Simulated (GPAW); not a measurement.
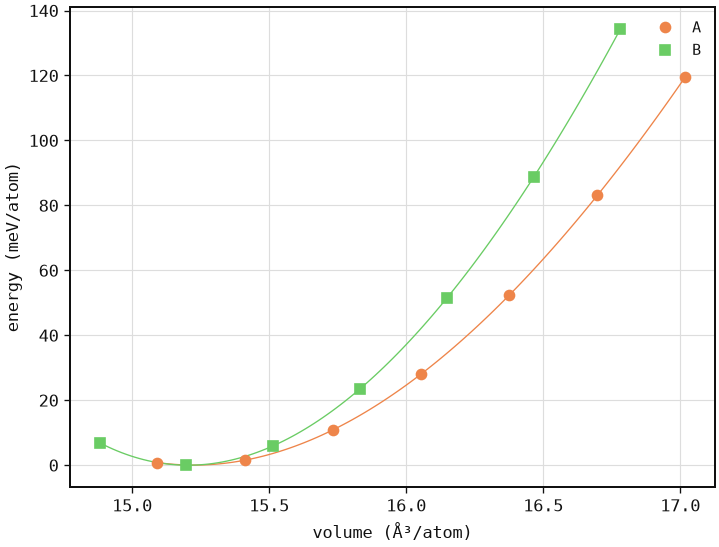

The figure compares two calculations of the energy against volume, each curve from its own zero. The first is for MoW, space group Cmmm (No. 65).

The cell holds 2 atoms.

How it was computed, with GPAW 26.7.0: PAW DFT in plane waves, on a grid or in atomic orbitals, no spin polarisation; energies at scaled volumes of the given cell, shape and fractions fixed, counted from the fit's minimum, third-order Birch-Murnaghan fit. Level: LDA.

```csv
setting,value
k mesh,8×8×5
occupations,Fermi–Dirac
smearing width,0.05 eV
potentials,GPAW PAW data sets (gpaw data 1.2.1)
wave cutoff,600 eV
program settings,basis pw
```

In the second, Mo is replaced by Ti on all its sites, which gives TiW in the same structure.

**Which of A and B is the second calculation, and what did the change do?**

A. The equilibrium volume hardly changes (15.20 and 15.22 Å³/atom) and the bulk modulus falls from 312 to 216 GPa (−31 %).

For both, limits of the calculation: the atomic fractions, and in a volume scan the shape, are frozen while scaling, which makes layered, chain and framework solids too stiff.

V0 and the bulk modulus come from third-order Birch–Murnaghan fits.

Timing: of two timed runs behind this (LDA equation of state; inputs of 2 atoms), the shorter needed 2.7 min of wall time and the longer 2.8 min, on one thread of Arm Neoverse V2. The hosts were shared, so the times are rough.
